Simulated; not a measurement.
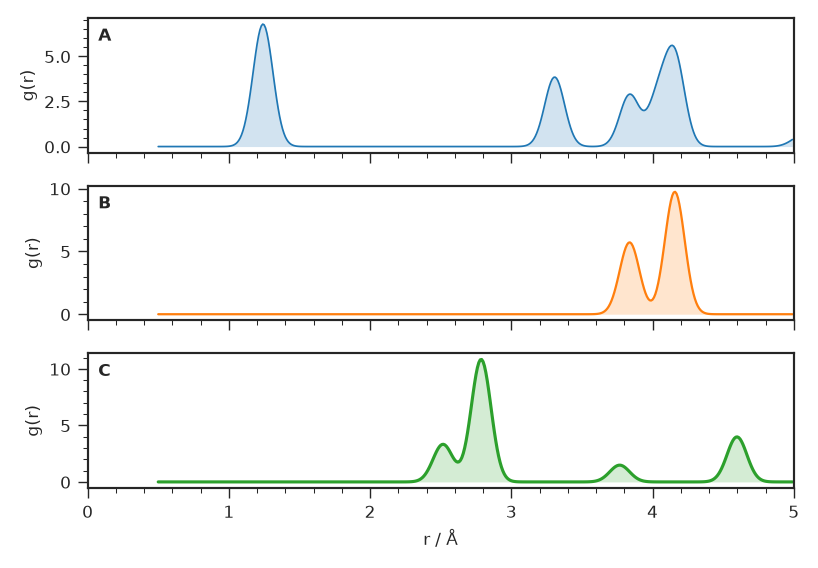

Partial pair correlation functions g(r) computed from the static structure of SrN2, each distance broadened by a Gaussian of σ = 0.07 Å. Structure used: the geometry relaxed with the program, DFT PBE, scalar-relativistic, plane waves, PAW.

Space group I4/mmm (No. 139). a = 3.845 Å, b = 3.845 Å, c = 6.288 Å, α = 90.00°, β = 90.00°, γ = 90.00°
| atom | site | symmetry | x | y | z |
| --- | --- | --- | --- | --- | --- |
| Sr | 2a | 4/mmm | 0.0000 | 0.0000 | 0.0000 |
| N | 4e | 4mm | 0.5000 | 0.5000 | 0.0994 |

### Assign each lettered curve to its atom pair.

panel A is N–N (first distance 1.25 Å); panel B is Sr–Sr (first distance 3.84 Å); panel C is Sr–N (first distance 2.52 Å).

### Tabulate the first and second shells, merging distances less than 0.12 Å apart and averaging over sites.

```
 pair  first shell (Å)  neighbours in it  second shell (Å)  neighbours in the second
  N–N             1.25         1 N per N              3.31                         4
Sr–Sr             3.84       4 Sr per Sr              4.16                         8
 Sr–N             2.52        2 N per Sr              2.79                         8
```

Cost: the PBE cell relaxation behind this (3 atoms in its input) took 2.4 min (wall time) on one thread of Arm Neoverse V1, with a peak memory of 0.56 GiB. The command was `dft run input.yaml --threads 1 --pin off --max-ram 2048MiB --backend cpu --events-out ev --progress --plain --runs-dir out`. The host was shared, and the program was a development build.
